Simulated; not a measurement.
System: ZrO₂, space group Fm-3m (No. 225).

Structure:
```yaml
crystal:
  lattice:
    - [0.00000, 2.54472, 2.54472]
    - [2.54472, 0.00000, 2.54472]
    - [2.54472, 2.54472, 0.00000]
  atoms:
    - { symbol: Zr, position: [0.00000, 0.00000, 0.00000] }
    - { symbol: O, position: [0.25000, 0.25000, 0.25000] }
    - { symbol: O, position: [0.75000, 0.75000, 0.75000] }
```

Computed with an electronic-structure code: biaxial strain in the xy plane and strain along z of a crystal, fractional coordinates fixed, by plane-wave density functional theory with PAW datasets, free energies less that of the undisturbed cell. Level: r2SCAN, no spin polarisation.

wave cutoff 500 eV; k mesh 8×8×8; occupations Gaussian; smearing width 0.05 eV; k shift (0, 0, 0) (mesh steps); start relaxed.

Predict the map of the energy change over strain zz and strain xx = yy. The grid: strain zz −0.03, −0.015, 0, 0.015, 0.03 ; strain xx = yy −0.03, −0.015, 0, 0.015, 0.03.

At the origin the energy is lower than all eight neighbouring grid points, so a minimum lies at or close to the given structure. The energy change is least, 0.00 meV/atom, at strain zz of 0 and strain xx = yy of 0, and largest, 78.47 meV/atom, at strain zz of −0.03 and strain xx = yy of −0.03. Near the origin the softest direction lies along strain zz, turned by about 14° so that strain xx = yy takes the opposite sign; the curvature across the valley is 2.7 times that along it.

Energy change (meV/atom); rows strain xx = yy, columns strain zz:
```csv
,-0.03,-0.015,0,0.015,0.03
-0.03,78.47,56.25,44.06,41.27,47.34
-0.015,36.35,18.66,10.62,11.63,21.12
0,18.17,4.43,0.00,4.28,16.72
0.015,21.62,11.31,10.00,17.07,32.02
0.03,44.60,37.26,38.59,48.05,65.09
```

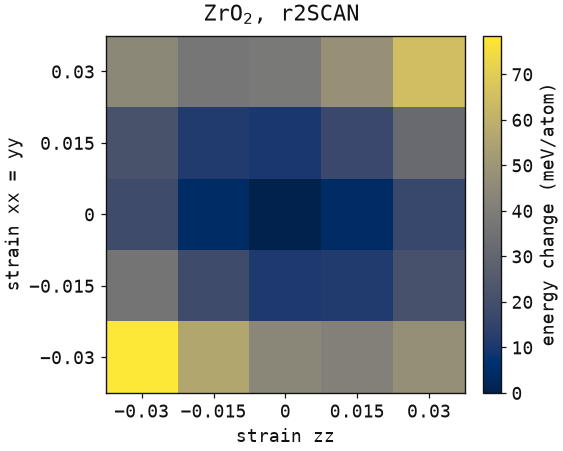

Timing: 25 of the runs behind this (r2SCAN single point; inputs of 3 atoms) took 3.1 to 6 s of wall time each (median 5.1 s), on 2 threads of Intel Xeon at 2.5 GHz (Skylake/Cascade Lake). Launch command: `dft run input.yaml --threads 2 --pin off --max-ram 5120MiB --backend cpu --events-out ev --progress --plain --runs-dir out`. The hosts were shared with other jobs. The program was a development build.
